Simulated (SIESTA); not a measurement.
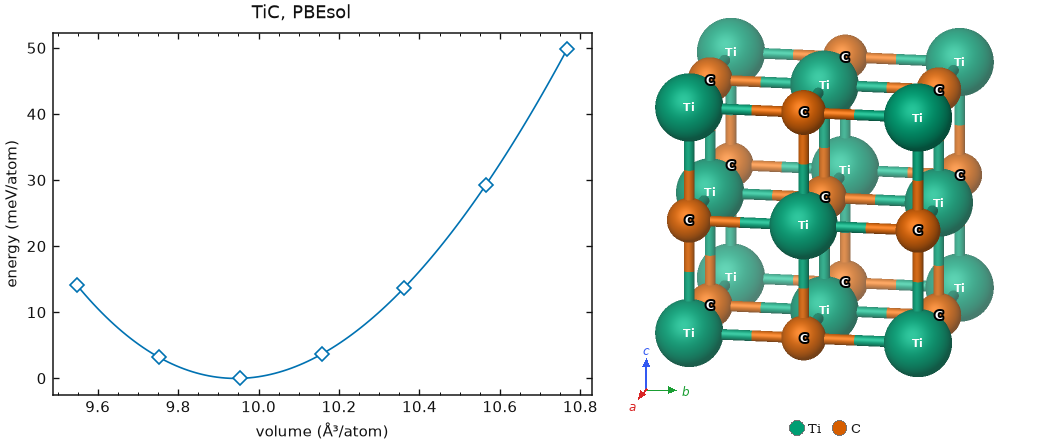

Plotted: energy against volume for TiC, space group Fm-3m (No. 225). The conventional cell is drawn beside the plot.

Cell as given: a = 3.063 Å, b = 3.063 Å, c = 3.063 Å, α = 60.00°, β = 60.00°, γ = 60.00°; 2 atoms.

Computed with SIESTA 5.4.2: DFT in numerical atomic orbitals with pseudopotentials, no spin polarisation; energies at scaled volumes of the given cell, shape and fractions fixed, counted from the fit's minimum, third-order Birch-Murnaghan fit. Level: PBEsol.

- k mesh: 11×11×11
- occupations: Fermi–Dirac
- smearing width: 0.05 eV
- potentials: PseudoDojo 0.4 standard, converted to PSML, two zetas on semicore shells
- program settings: basis DZP, mesh cutoff 800 Ry

This calculation gives: equilibrium volume 9.94 Å³/atom and bulk modulus 268 GPa.

Now Ti is replaced by W on all its sites, which gives WC in the same structure. The second calculation uses k mesh 10×10×10. Predict the effect.

The equilibrium volume rises from 9.94 to 10.53 Å³/atom (+5.9 %) and the bulk modulus rises from 268 to 366 GPa (+37 %).

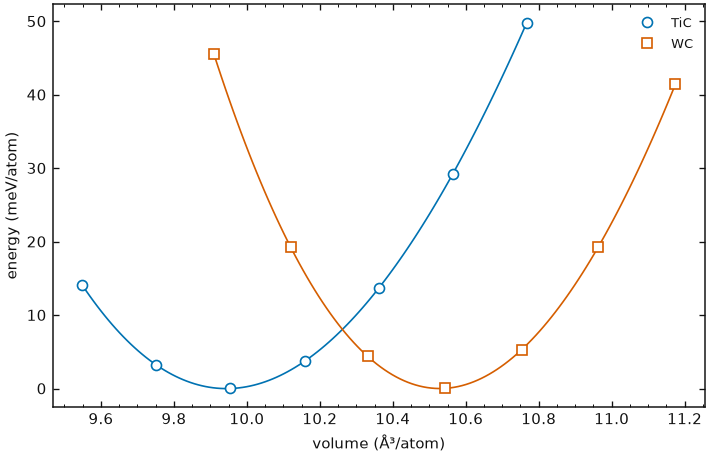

The two results together.

For TiC, limits of the calculation: mulliken charges mean little with such far-reaching orbitals.

For WC, limits of the calculation: mulliken charges mean little with such far-reaching orbitals; short basis over semicore shells.

V0 and the bulk modulus come from third-order Birch–Murnaghan fits.

Timing: of two timed runs behind this (PBEsol equation of state; inputs of 2 atoms), the shorter took 6 min of wall time and the longer 8.4 min, on one thread of AMD EPYC 9R45 (Zen 5) or Arm Neoverse V1. The hosts were shared with other jobs, which can slow a run.
